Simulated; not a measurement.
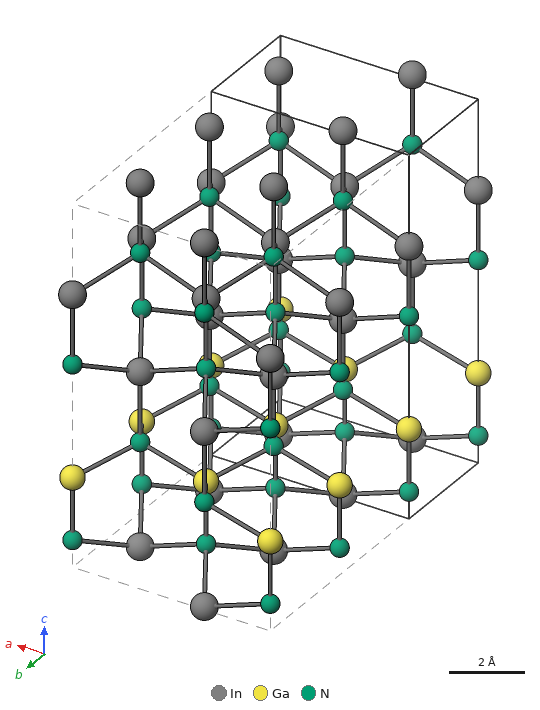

The figure gives a ball-and-stick picture of the atoms, viewed from a general direction. A block of 1×3×1 cells is shown, with one conventional unit cell in solid outline. Cell: a = 6.288 Å, b = 3.491 Å, c = 11.366 Å, α = 90.00°, β = 90.00°, γ = 90.00°.

Composition: In$_{3}$GaN$_{4}$. Space group: Cm (No. 8). Lattice: base-centred monoclinic. Content of the cell: 6 In, 2 Ga, 8 N (Z = 2). Each In atom has four N in a tetrahedral arrangement at about 2.2 Å around it. Each Ga atom is coordinated by four N in a distorted tetrahedral arrangement at about 2.0 to 2.2 Å. Counting atoms within bonding range gives coordination numbers of N 4. The bonds build a three-dimensional framework.

Origin of the cell: a structure listed in the Materials Project. The cell was then strained or its atoms displaced on purpose. A calculation with the program used it as input.

At this level of theory the cell isn't at rest (stretched, at -4 GPa), so its distances can differ from those at equilibrium, the more so the softer the solid.

Time and hardware: the PBE single point behind this (8 atoms in its input) needed 36 s of wall time on 2 threads of Intel Xeon Platinum 8259CL (Skylake/Cascade Lake), with a peak memory of 0.9 GiB. The host was shared with other jobs. The program was a development build.
